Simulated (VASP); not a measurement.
**NiI$_{2}$: 7 runs along one coordinate**

System: NiI$_{2}$ (R-3m, 3 atoms in the cell).
Method: Kohn-Sham DFT of a periodic cell, PBEsol, VASP PAW PBE potentials, recommended, spin-polarised (VASP 6.6.1).

The 7 runs differ only in the geometry, by an even scaling of the cell at fixed fractional positions. The structure derives from an entry of the Crystallography Open Database.

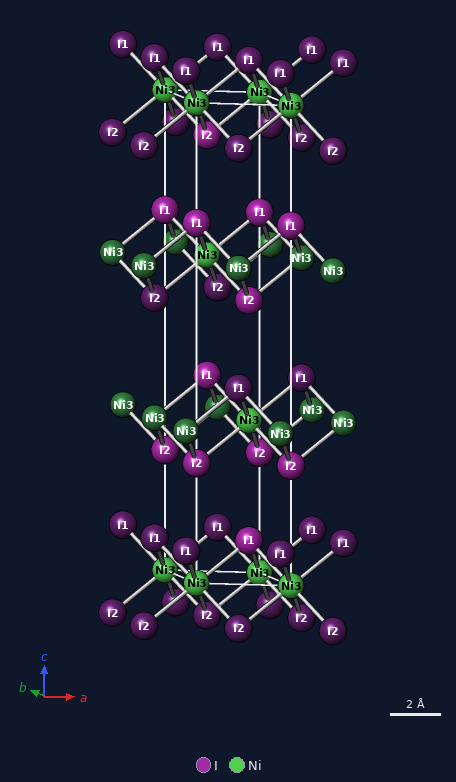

Figure 1. The structure of run 4 (ball-and-stick view of the cell 3 times as large as that of the calculation, set on its symmetry axes, seen slightly off an axis; neighbours outside the cell are drawn fainter; atoms are numbered from 1 in the order of the input). An atom can appear more than once, as a periodic image.

### INCAR of run 4
```
SYSTEM = NiI2
PREC = Accurate
ENCUT = 520
EDIFF = 1E-7
ISMEAR = -1
SIGMA = 0.05
LREAL = .False.
LASPH = .True.
NELM = 150
ALGO = Normal
ISIF = 2
LWAVE = .False.
LCHARG = .False.
ISPIN = 2
MAGMOM = 0 0 1
LORBIT = 11
LMAXMIX = 4
GGA = PS
NBANDS = 23
```

### KPOINTS of run 4
```
Automatic mesh
0
Gamma
  8 8 8
  0 0 0
```

### POSCAR of run 4
```
NiI2
1.0
    1.9460000000      1.1235236238      6.5446666667
   -1.9460000000      1.1235236238      6.5446666667
    0.0000000000     -2.2470472477      6.5446666667
I Ni
2 1
Direct
    0.7500000000      0.7500000000      0.7500000000
    0.2500000000      0.2500000000      0.2500000000
    0.0000000000      0.0000000000      0.0000000000
```

Command:
```bash
cat potpaw_PBE.64/I/POTCAR potpaw_PBE.64/Ni/POTCAR > POTCAR
mpirun -np 1 vasp_std > vasp.out
```

Lattice vectors (Å) and fractional positions of run 4:
```
   1.946000    1.123524    6.544667
  -1.946000    1.123524    6.544667
   0.000000   -2.247047    6.544667
I   0.750000  0.750000  0.750000
I   0.250000  0.250000  0.250000
Ni  0.000000  0.000000  0.000000
```

Run 6 differs from it as follows:
```diff
-    1.9460000000      1.1235236238      6.5446666667
-   -1.9460000000      1.1235236238      6.5446666667
-    0.0000000000     -2.2470472477      6.5446666667
+    1.9716081998      1.1383085249      6.6307905782
+   -1.9716081998      1.1383085249      6.6307905782
+    0.0000000000     -2.2766170498      6.6307905782
```

### Results, with one run withheld

```tsv
run	volume per atom (Å³)	free energy per atom, from the lowest run given (meV)	pressure (GPa)
1	26.901	0.00	−1.32
2	27.473	6.11	−2.09
3	28.046	14.86	−2.80
4	28.618	26.03	−3.44
5	29.191	39.36	−4.01
6	29.763	?	?
7	30.335	71.64	−4.98
```

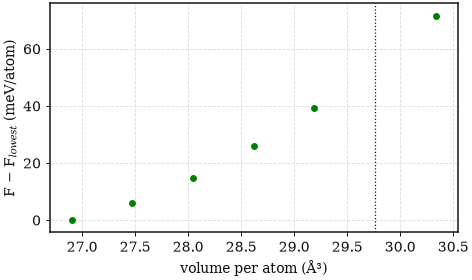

Figure 2. Free energy per atom of the runs given; the dotted line marks run 6.

Fit the runs given and predict run 6.

A cubic polynomial in V^(−2/3) (the Birch–Murnaghan form), fitted to the 6 runs given, misses them by at most 0.01 meV per atom. With x = V^(−2/3) − 0.10745 Å⁻², it reads F = 21.34 − 7897.3 x + 6.3139e+05 x² − 6.9811e+05 x³ (meV per atom). At run 6 it gives 54.62 meV per atom, and the run itself gives 54.64. The slope of the fit gives a pressure −dF/dV of −4.53 GPa there, and the run prints −4.53 GPa. The fit has no minimum inside this range.

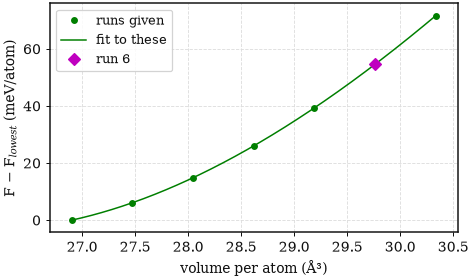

Figure 3. The fit and the withheld run.

### OSZICAR and lines of OUTCAR (run 6)
```
N       E                     dE             d eps       ncg     rms          rms(c)
DAV:   1     0.140531764836E+03    0.14053E+03   -0.92387E+03  5980   0.908E+02
DAV:   2     0.215734265485E+01   -0.13837E+03   -0.12950E+03  6422   0.204E+02
DAV:   3    -0.100601521053E+02   -0.12217E+02   -0.11998E+02  7566   0.672E+01
DAV:   4    -0.103989035465E+02   -0.33875E+00   -0.33850E+00  7682   0.111E+01
DAV:   5    -0.104059617252E+02   -0.70582E-02   -0.70579E-02  7973   0.160E+00    0.121E+01
DAV:   6    -0.119950650446E+02   -0.15891E+01   -0.16092E+01  7026   0.624E+01    0.214E+01
DAV:   7    -0.964962098872E+01    0.23454E+01   -0.63787E+00  7220   0.479E+01    0.394E+00
DAV:   8    -0.973372216823E+01   -0.84101E-01   -0.55991E-01  7782   0.500E+00    0.225E+00
DAV:   9    -0.969532519573E+01    0.38397E-01   -0.84683E-02  6955   0.627E+00    0.886E-01
DAV:  10    -0.969875138143E+01   -0.34262E-02   -0.13430E-02  8304   0.816E-01    0.557E-01
DAV:  11    -0.969850761112E+01    0.24377E-03   -0.25436E-03  7759   0.962E-01    0.117E-01
DAV:  12    -0.969860282483E+01   -0.95214E-04   -0.62400E-04  8041   0.182E-01    0.466E-02
DAV:  13    -0.969862716664E+01   -0.24342E-04   -0.77788E-05  7999   0.673E-02    0.284E-02
DAV:  14    -0.969862966037E+01   -0.24937E-05   -0.99450E-06  7126   0.251E-02    0.148E-02
DAV:  15    -0.969863118114E+01   -0.15208E-05   -0.27092E-06  6730   0.113E-02    0.555E-03
DAV:  16    -0.969863149789E+01   -0.31675E-06   -0.36489E-07  7249   0.877E-03    0.192E-03
DAV:  17    -0.969863161099E+01   -0.11310E-06   -0.17539E-07  5876   0.314E-03    0.128E-03
DAV:  18    -0.969863165222E+01   -0.41234E-07   -0.58959E-08  5272   0.185E-03
   1 F= -.96986317E+01 E0= -.96950715E+01  d E =-.712022E-02  mag=     1.9410
[... from OUTCAR:]
  free energy    TOTEN  =        -9.69863165 eV
  energy without entropy =       -9.69151143  energy(sigma->0) =       -9.69507154
 E-fermi :   4.4623     XC(G=0):  -9.3034     alpha+bet : -9.9462
  free  energy   TOTEN  =        -9.6986316522 eV
  energy  without entropy=       -9.6915114330  energy(sigma->0) =       -9.69507154
```

Wall-clock times with 3 atoms in the input: PBEsol equation of state (6 runs), 8.9 to 14 min each; PBEsol single point, 14 min. They ran on one MPI rank of Intel Xeon Platinum 8488C (Sapphire Rapids). The times give a sense of scale, and aren't a controlled comparison. The hosts were shared with other jobs.
